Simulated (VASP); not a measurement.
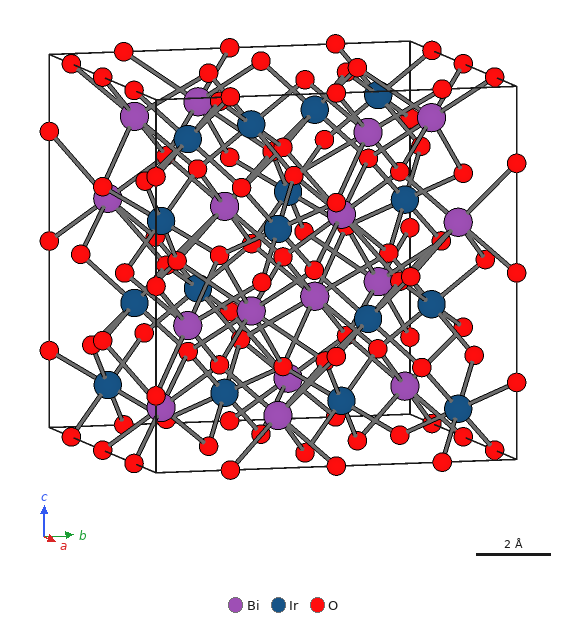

The structure as given in the input (ball-and-stick view of the cell 4 times as large as that of the calculation, set on its symmetry axes, seen slightly off an axis).

# Run report: Bi2Ir2O7, geometry relaxation (part 1 of 5)

Bi2Ir2O7 (Fd-3m, 22 atoms in the cell), computed with Kohn-Sham DFT of a periodic cell, LDA, VASP PAW LDA potentials, recommended, no spin polarisation (VASP 6.6.1).

The structure derives from a Materials Project entry.

OSZICAR
```
N       E                     dE             d eps       ncg     rms          rms(c)
DAV:   1     0.307456128712E+04    0.30746E+04   -0.91033E+04  3456   0.219E+03
DAV:   2     0.461061923723E+03   -0.26135E+04   -0.25334E+04  3456   0.657E+02
DAV:   3    -0.121285142393E+03   -0.58235E+03   -0.53657E+03  3928   0.292E+02
DAV:   4    -0.186758329996E+03   -0.65473E+02   -0.63790E+02  4288   0.977E+01
DAV:   5    -0.189340391025E+03   -0.25821E+01   -0.25587E+01  4688   0.188E+01    0.695E+01
DAV:   6    -0.165965835050E+03    0.23375E+02   -0.13273E+02  5464   0.677E+01    0.305E+01
DAV:   7    -0.164188073592E+03    0.17778E+01   -0.24798E+01  4904   0.316E+01    0.207E+01
DAV:   8    -0.163712427347E+03    0.47565E+00   -0.32083E+00  5080   0.910E+00    0.475E+00
DAV:   9    -0.163645136179E+03    0.67291E-01   -0.32524E-01  4936   0.231E+00    0.938E-01
DAV:  10    -0.163646952461E+03   -0.18163E-02   -0.61028E-02  4648   0.103E+00    0.376E-01
DAV:  11    -0.163647032654E+03   -0.80194E-04   -0.10496E-02  5272   0.505E-01    0.225E-01
DAV:  12    -0.163646222284E+03    0.81037E-03   -0.35365E-03  4600   0.297E-01    0.156E-01
DAV:  13    -0.163646213483E+03    0.88011E-05   -0.15129E-03  5128   0.156E-01    0.322E-02
DAV:  14    -0.163646212031E+03    0.14520E-05   -0.12993E-04  4912   0.505E-02    0.109E-02
DAV:  15    -0.163646211997E+03    0.34252E-07   -0.13031E-05  4672   0.184E-02    0.339E-03
DAV:  16    -0.163646212138E+03   -0.14142E-06   -0.11178E-06  4656   0.421E-03    0.151E-03
DAV:  17    -0.163646212116E+03    0.21824E-07   -0.14292E-07  2336   0.173E-03
   1 F= -.16364621E+03 E0= -.16364653E+03  d E =-.163646E+03
       N       E                     dE             d eps       ncg     rms          rms(c)
DAV:   1    -0.163647168939E+03   -0.95680E-03   -0.31235E-02  4608   0.109E+00    0.207E-01
DAV:   2    -0.163646328732E+03    0.84021E-03   -0.22921E-03  4808   0.273E-01    0.107E-01
DAV:   3    -0.163646218040E+03    0.11069E-03   -0.35524E-04  4892   0.137E-01    0.485E-02
DAV:   4    -0.163646211344E+03    0.66960E-05   -0.47701E-05  5312   0.508E-02    0.205E-02
DAV:   5    -0.163646211342E+03    0.24520E-08   -0.82642E-06  5172   0.185E-02    0.514E-03
DAV:   6    -0.163646211367E+03   -0.24804E-07   -0.16292E-06  5120   0.736E-03    0.176E-03
DAV:   7    -0.163646211342E+03    0.24545E-07   -0.13903E-07  2720   0.183E-03
   2 F= -.16364621E+03 E0= -.16364654E+03  d E =0.774326E-06
       N       E                     dE             d eps       ncg     rms          rms(c)
DAV:   1    -0.163646467850E+03   -0.25648E-03   -0.72956E-03  4604   0.526E-01    0.998E-02
DAV:   2    -0.163646272105E+03    0.19575E-03   -0.53299E-04  4772   0.132E-01    0.515E-02
DAV:   3    -0.163646246276E+03    0.25828E-04   -0.82872E-05  4876   0.660E-02    0.233E-02
DAV:   4    -0.163646244733E+03    0.15435E-05   -0.11043E-05  5276   0.245E-02    0.978E-03
DAV:   5    -0.163646244739E+03   -0.57917E-08   -0.19082E-06  5164   0.884E-03    0.247E-03
DAV:   6    -0.163646244738E+03    0.67303E-09   -0.29839E-07  3112   0.346E-03
   3 F= -.16364624E+03 E0= -.16364657E+03  d E =-.326214E-04
       N       E                     dE             d eps       ncg     rms          rms(c)
DAV:   1    -0.163646250100E+03   -0.53614E-05   -0.18833E-04  4604   0.842E-02    0.159E-02
DAV:   2    -0.163646245055E+03    0.50446E-05   -0.13707E-05  4788   0.214E-02    0.826E-03
DAV:   3    -0.163646244380E+03    0.67515E-06   -0.21929E-06  4884   0.107E-02    0.374E-03
DAV:   4    -0.163646244335E+03    0.44816E-07   -0.20518E-07  2540   0.390E-03
   4 F= -.16364624E+03 E0= -.16364656E+03  d E =-.322189E-04
       N       E                     dE             d eps       ncg     rms          rms(c)
DAV:   1    -0.163646246804E+03   -0.24238E-05   -0.40741E-03  3640   0.221E-01    0.146E-02
DAV:   2    -0.163646255130E+03   -0.83262E-05   -0.10651E-04  4096   0.386E-02    0.174E-02
DAV:   3    -0.163646254971E+03    0.15906E-06   -0.24084E-06  4528   0.689E-03    0.148E-02
DAV:   4    -0.163646254702E+03    0.26871E-06   -0.56658E-07  3776   0.467E-03    0.408E-03
DAV:   5    -0.163646254685E+03    0.17491E-07   -0.34093E-07  3120   0.317E-03
   5 F= -.16364625E+03 E0= -.16364658E+03  d E =-.103496E-04
```

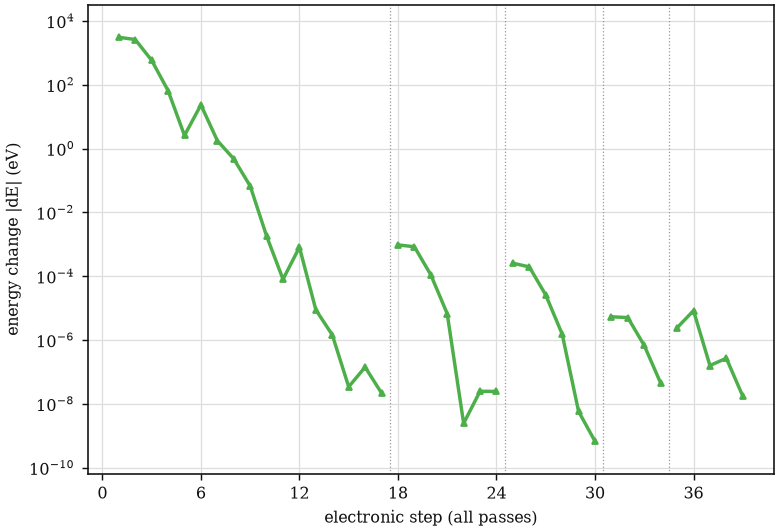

Convergence of the self-consistent field: energy change |dE| against the electronic step. Each stretch between dotted lines is the SCF of one geometry step of a relaxation. The 5 ionic steps take 4 to 17 electronic steps each. The density is held fixed in the first few steps, and dE rises again when its update begins.

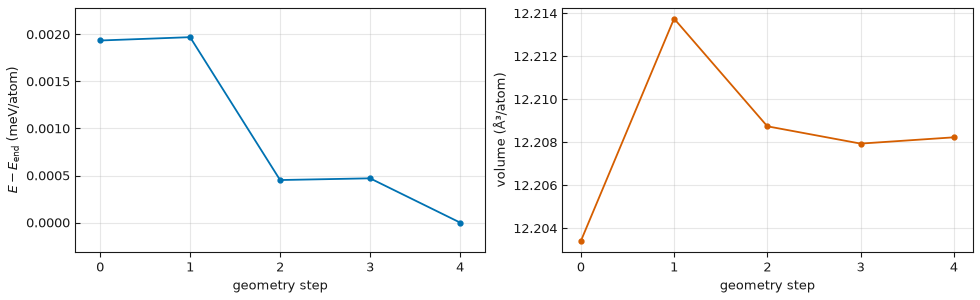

Progress of the relaxation, step by step (steps are counted from 0). No atom moves by more than 0.005 Å. The lattice vectors keep their values. The space group stays Fd-3m (No. 227). Over 4 geometry steps the energy falls by next to nothing (0.0 meV per atom). Largest force component: 0.0041 eV/Å at the start, 0.0017 eV/Å at the end.

Parts of OUTCAR
```
PREC = Accurate
   ENCUT = 600
   EDIFF = 1E-7
   ISMEAR = 1
   LREAL = F
   LASPH = T
   NELM = 80
   ISIF = 3
   IBRION = 2
   NSW = 90
   EDIFFG = -0.005

 ion  position               nearest neighbor table
   1  0.125  0.625  0.625-  21 2.22  22 2.22  14 2.50  15 2.50  17 2.50  20 2.50   9 2.50  11 2.50
                             7 3.62   4 3.62   6 3.62   3 3.62   6 3.62   8 3.62   2 3.62   7 3.62
   2  0.625  0.125  0.625-  21 2.22  22 2.22  13 2.50  15 2.50  18 2.50  19 2.50   9 2.50  12 2.50
                             7 3.62   4 3.62   5 3.62   3 3.62   5 3.62   8 3.62   1 3.62   3 3.62
   3  0.625  0.625  0.125-  21 2.22  22 2.22  13 2.50  16 2.50  17 2.50  19 2.50  10 2.50  11 2.50
                             6 3.62   4 3.62   5 3.62   1 3.62   2 3.62   4 3.62   2 3.62   5 3.62
   4  0.625  0.625  0.625-  21 2.22  22 2.22  14 2.50  16 2.50  18 2.50  20 2.50  10 2.50  12 2.50
                             3 3.62   1 3.62   2 3.62   3 3.62   5 3.62   6 3.62   2 3.62   5 3.62
   5  0.625  0.125  0.125-  10 1.99  12 1.99  13 1.99  16 1.99  18 1.99  19 1.99   2 3.62   3 3.62
                             2 3.62   4 3.62   3 3.62   4 3.62
   6  0.125  0.625  0.125-  10 1.99  11 1.99  14 1.99  16 1.99  17 1.99  20 1.99   1 3.62   3 3.62
                             1 3.62   4 3.62   3 3.62   4 3.62
   7  0.125  0.125  0.625-   9 1.99  12 1.99  14 1.99  15 1.99  18 1.99  20 1.99   1 3.62   2 3.62
                             1 3.62   4 3.62   2 3.62   4 3.62
   8  0.125  0.125  0.125-   9 1.99  11 1.99  13 1.99  15 1.99  17 1.99  19 1.99   1 3.62   2 3.62
                             1 3.62   3 3.62   2 3.62   3 3.62
   9  0.206  0.206  0.794-   7 1.99   8 1.99   1 2.50   2 2.50
  10  0.794  0.794  0.206-   5 1.99   6 1.99   3 2.50   4 2.50
  11  0.206  0.794  0.206-   6 1.99   8 1.99   1 2.50   3 2.50
  12  0.794  0.206  0.794-   5 1.99   7 1.99   2 2.50   4 2.50
  13  0.794  0.206  0.206-   5 1.99   8 1.99   2 2.50   3 2.50
  14  0.206  0.794  0.794-   6 1.99   7 1.99   1 2.50   4 2.50
  15  0.044  0.044  0.456-   7 1.99   8 1.99   1 2.50   2 2.50
  16  0.456  0.456  0.044-   5 1.99   6 1.99   3 2.50   4 2.50
  17  0.044  0.456  0.044-   6 1.99   8 1.99   1 2.50   3 2.50
  18  0.456  0.044  0.456-   5 1.99   7 1.99   2 2.50   4 2.50
  19  0.456  0.044  0.044-   5 1.99   8 1.99   2 2.50   3 2.50
  20  0.044  0.456  0.456-   6 1.99   7 1.99   1 2.50   4 2.50
  21  0.750  0.750  0.750-   1 2.22   2 2.22   3 2.22   4 2.22
  22  0.500  0.500  0.500-   1 2.22   2 2.22   3 2.22   4 2.22

  LATTYP: Found a face centered cubic cell.
 ALAT       =    10.2405013888

  Lattice vectors:

 A1 = (   0.0000000000,   5.1202506944,   5.1202506944)
 A2 = (   5.1202506944,   0.0000000000,   5.1202506944)
 A3 = (   5.1202506944,   5.1202506944,   0.0000000000)

Analysis of symmetry for initial positions (statically):
=====================================================================
 Subroutine PRICEL returns:
 Original cell was already a primitive cell.

 Routine SETGRP: Setting up the symmetry group for a
 face centered cubic supercell.

 Subroutine GETGRP returns: Found 48 space group operations
 (whereof 24 operations were pure point group operations)
 out of a pool of 48 trial point group operations.

The static configuration has the point symmetry T_d .
 The point group associated with its full space group is O_h .

Analysis of symmetry for dynamics (positions and initial velocities):
=====================================================================
 Subroutine PRICEL returns:
 Original cell was already a primitive cell.

 Routine SETGRP: Setting up the symmetry group for a
 face centered cubic supercell.

 Subroutine GETGRP returns: Found 48 space group operations
 (whereof 24 operations were pure point group operations)
 out of a pool of 48 trial point group operations.

The dynamic configuration has the point symmetry T_d .
 The point group associated with its full space group is O_h .

 Subroutine INISYM returns: Found 48 space group operations
 (whereof 24 operations are pure point group operations),
 and found     1 'primitive' translations

----------------------------------------------------------------------------------------

                                     Primitive cell

  volume of cell :     268.4749

  direct lattice vectors                    reciprocal lattice vectors
     0.000000000  5.120250694  5.120250694    -0.097651469  0.097651469  0.097651469
     5.120250694  0.000000000  5.120250694     0.097651469 -0.097651469  0.097651469
     5.120250694  5.120250694  0.000000000     0.097651469  0.097651469 -0.097651469

  length of vectors
     7.241127975  7.241127975  7.241127975     0.169137305  0.169137305  0.169137305

  position of ions in fractional coordinates (direct lattice)
     0.125000000  0.625000000  0.625000000
     0.625000000  0.125000000  0.625000000
     0.625000000  0.625000000  0.125000000
     0.625000000  0.625000000  0.625000000
     0.625000000  0.125000000  0.125000000
     0.125000000  0.625000000  0.125000000
     0.125000000  0.125000000  0.625000000
     0.125000000  0.125000000  0.125000000
     0.206338174  0.206338174  0.793661826
     0.793661826  0.793661826  0.206338174
     0.206338174  0.793661826  0.206338174
     0.793661826  0.206338174  0.793661826
     0.793661826  0.206338174  0.206338174
     0.206338174  0.793661826  0.793661826
     0.043661826  0.043661826  0.456338174
     0.456338174  0.456338174  0.043661826
     0.043661826  0.456338174  0.043661826
     0.456338174  0.043661826  0.456338174
     0.456338174  0.043661826  0.043661826
     0.043661826  0.456338174  0.456338174
     0.750000000  0.750000000  0.750000000
     0.500000000  0.500000000  0.500000000

  ion indices of the primitive-cell ions
   primitive index   ion index
                 1           1
                 2           2
                 3           3
                 4           4
                 5           5
                 6           6
                 7           7
                 8           8
                 9           9
                10          10
                11          11
                12          12
                13          13
                14          14
                15          15
                16          16
                17          17
                18          18
                19          19
                20          20
                21          21
                22          22

----------------------------------------------------------------------------------------

 KPOINTS: regular mesh

Automatic generation of k-mesh.
 Grid dimensions read from file:
 generate k-points for:    6    6    6

 Generating k-lattice:

  Cartesian coordinates                     Fractional coordinates (reciprocal lattice)
    -0.016275245  0.016275245  0.016275245     0.166666667  0.000000000  0.000000000
     0.016275245 -0.016275245  0.016275245     0.000000000  0.166666667  0.000000000
     0.016275245  0.016275245 -0.016275245     0.000000000  0.000000000  0.166666667

  Length of vectors
     0.028189551  0.028189551  0.028189551

  Shift w.r.t. Gamma in fractional coordinates (k-lattice)
     0.000000000  0.000000000  0.000000000

 Subroutine IBZKPT returns following result:
 ===========================================

 Found     16 irreducible k-points:

 Following reciprocal coordinates:
            Coordinates               Weight
  0.000000  0.000000  0.000000      1.000000
  0.166667  0.000000  0.000000      8.000000
  0.333333  0.000000  0.000000      8.000000
  0.500000  0.000000  0.000000      4.000000
  0.166667  0.166667  0.000000      6.000000
  0.333333  0.166667  0.000000     24.000000
  0.500000  0.166667  0.000000     24.000000
 -0.333333  0.166667  0.000000     24.000000
 -0.166667  0.166667  0.000000     12.000000
  0.333333  0.333333  0.000000      6.000000
  0.500000  0.333333  0.000000     24.000000
 -0.333333  0.333333  0.000000     12.000000
  0.500000  0.500000  0.000000      3.000000
  0.500000  0.333333  0.166667     24.000000
 -0.333333  0.333333  0.166667     24.000000
 -0.333333  0.500000  0.166667     12.000000
   k-points           NKPTS =     16   k-points in BZ     NKDIM =     16   number of bands    NBANDS=    108
   number of dos      NEDOS =    301   number of ions     NIONS =     22
   total plane-waves  NPLWV = 216000
   dimension x,y,z NGX =    60 NGY =   60 NGZ =   60
   dimension x,y,z NGXF=   120 NGYF=  120 NGZF=  120
   ions per type =               4   4  14
   NGX,Y,Z   is equivalent  to a cutoff of  13.78, 13.78, 13.78 a.u.
   NGXF,Y,Z  is equivalent  to a cutoff of  27.55, 27.55, 27.55 a.u.
 SYSTEM =  unknown system
   PREC   = accura    normal or accurate (medium, high low for compatibility)
   ISTART =      0    job   : 0-new  1-cont  2-samecut
   ICHARG =      2    charge: 1-file 2-atom 10-const
   ISPIN  =      1    spin polarized calculation?
   LNONCOLLINEAR =      F non collinear calculations
   LSORBIT =      F    spin-orbit coupling
   LASPH  =      T    aspherical Exc in radial PAW
   ENCUT  =  600.0 eV  44.10 Ry    6.64 a.u.  14.46 14.46 14.46*2*pi/ulx,y,z
   NELM   =     80;   NELMIN=  2; NELMDL= -5     # of ELM steps
   EDIFF  = 0.1E-06   stopping-criterion for ELM
   LREAL  =      F    real-space projection
   EDIFFG = -.5E-02   stopping-criterion for IOM
   NSW    =     90    number of steps for IOM
   IBRION =      2    ionic relax: 0-MD 1-quasi-New 2-CG
   NFREE  =      1    steps in history (QN), initial steepest desc. (CG)
   ISIF   =      3    stress and relaxation
   ISYM   =      2    0-nonsym 1-usesym 2-fastsym
   POTIM  = 0.5000    time-step for ionic-motion
   TEBEG  =    0.0;   TEEND  =   0.0 temperature during run
   PSTRESS=    0.0 pullay stress
   NELECT =     180.0000    total number of electrons
   NUPDOWN=      -1.0000    fix difference up-down
   EMIN   =  10.00;   EMAX   =-10.00  energy-range for DOS
   EFERMI =   0.00;   METHOD = LEGACY
   ISMEAR =     1;   SIGMA  =   0.10  broadening in eV -4-tet -1-fermi 0-gaus
   EFERMI_NEDOS =   21; number of points for ismear=-14 and -15
   IALGO  =     38    algorithm
   IMIX   =      4    mixing-type and parameters
     AMIX     =   0.40;   BMIX     =  1.00
     AMIX_MAG =   1.60;   BMIX_MAG =  1.00
  volume/ion in A,a.u.               =      12.20        82.35
  Fermi-wavevector in a.u.,A,eV,Ry     =   1.432840  2.707675 27.933185  2.053031
  Thomas-Fermi vector in A             =   2.552424
   LORBIT       =      0    0 simple, 1 ext, 2 COOP (PROOUT), +10 PAW based schemes
   GGA     = CA    functional components
   LHFCALC =     F    Hartree Fock is set to
   AEXX    =    0.0000 exact exchange contribution
   IVDW    =     0    specifies the selected vdW correction
   LEPSILON=     F    determine dielectric tensor
   LRPA    =     F    only Hartree local field effects (RPA)
 conjugate gradient relaxation of ions
 non-spin polarized calculation
 Methfessel and Paxton  Order N= 1 SIGMA  =   0.10
  energy-cutoff  :      600.00
  volume of cell :      268.47
 maximum number of plane-waves:      9004
 NGX is ok and might be reduce to    60
   NGX = 29   NGY = 29   NGZ = 29

--------------------------------------- Ionic step        1  -------------------------------------------

 number of electron     179.9999996 magnetization
```

The LDA cell relaxation behind this (22 atoms in its input) took 7.1 min of wall time on 8 MPI ranks of Intel Xeon 6975P-C (Granite Rapids). Launch command: `mpirun -np 8 vasp_std > vasp.out`. The host was shared with other jobs, which can slow a run.
